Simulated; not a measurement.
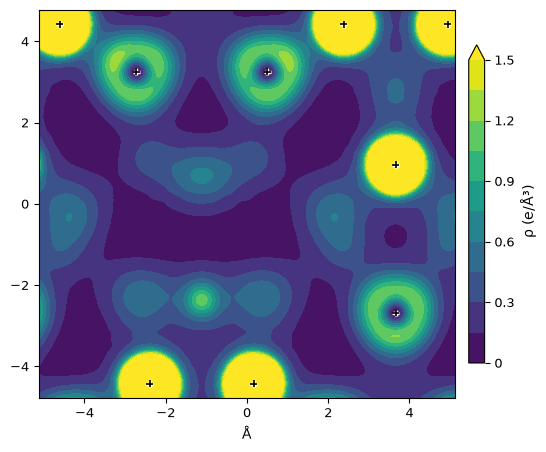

The valence charge density (pseudo) on a plane through atoms (crosses mark nuclei in the plane).

All numbers below come from Kohn-Sham DFT of a periodic cell, BLYP with D4, built-in PAW.

Candidates:
A. NiS, a = 9.55 Å, b = 9.55 Å, c = 3.15 Å, α = 90.00°, β = 90.00°, γ = 120.00°. Space group R3m; the program warned that a starting moment wasn't kept; spin-polarised, but the moments vanished.
B. Mg, a = 3.18 Å, b = 3.18 Å, c = 10.51 Å, α = 90.00°, β = 90.00°, γ = 120.00°. Space group P6₃/mmc; a cell that goes back to a database of computed crystals (as listed there, or changed since), not necessarily the ambient phase.
C. PtS₂, a = 3.61 Å, b = 3.61 Å, c = 4.72 Å, α = 90.00°, β = 90.00°, γ = 120.00°. Space group P-3m1.

**Which system is this?**

Candidate A: NiS on the (101̄) plane of the conventional cell, which holds Ni and S. Ni–S (2.22 Å): the density is about 0.63 e/Å³ at the midpoint.

Timing: 3 timed runs behind this (BLYP+D4 cell relaxation; inputs of 3 to 6 atoms) took 5.1 s to 3.4 min of wall time each, on 2 threads of Intel Xeon Platinum 8259CL (Skylake/Cascade Lake) or Intel Xeon Platinum 8488C (Sapphire Rapids). The hosts were shared, so the times are rough. The program was a development build.
